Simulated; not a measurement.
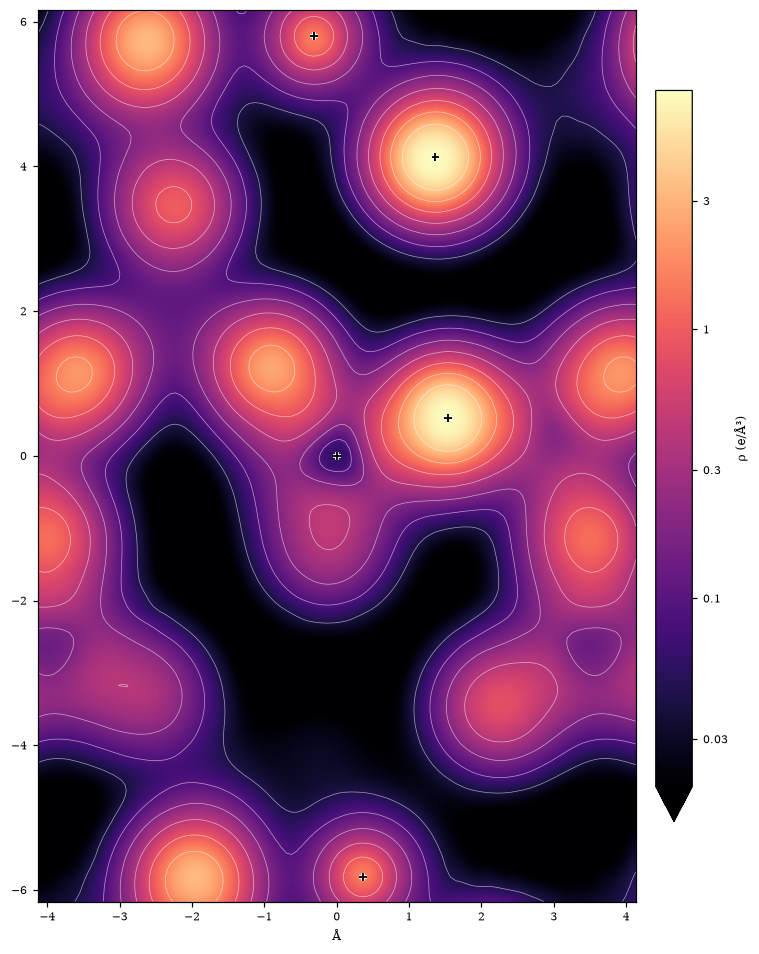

The valence pseudo-density on a plane through atoms (crosses mark nuclei in the plane).

These are results of DFT PBE, scalar-relativistic, plane waves, PAW, not measurements.

Candidates:
A. Si12HO24 (cell with a defect), a = 7.57 Å, b = 7.57 Å, c = 8.84 Å, α = 90.00°, β = 90.00°, γ = 95.14°. Spin-polarised.
B. Sn11IrS24 (cell charge −1, with a compensating background) (cell with a defect), a = 10.07 Å, b = 10.07 Å, c = 10.07 Å, α = 79.10°, β = 79.10°, γ = 79.10°. The program warned that a starting moment wasn't kept; spin-polarised, but the moments vanished.
C. Si9CO18 (cell charge +2, with a compensating background) (cell with a defect), a = 7.45 Å, b = 7.45 Å, c = 7.45 Å, α = 71.35°, β = 71.35°, γ = 71.35°. 

### Which system is this?

Candidate A: Si12HO24 on the (101) plane of the calculation cell, which holds Si, O and H. Si–O (1.62 Å): ρ is about 1.2 e/Å³ halfway. O–H (2.37 Å): ρ at the midpoint is about 0.15 e/Å³.

Cost: 3 timed runs behind this (PBE relaxation; inputs of 28 to 37 atoms) took 2.2 to 3.6 min of wall time each, on 4 threads of Arm Neoverse V1. The hosts were shared with other jobs. The program was a development build.
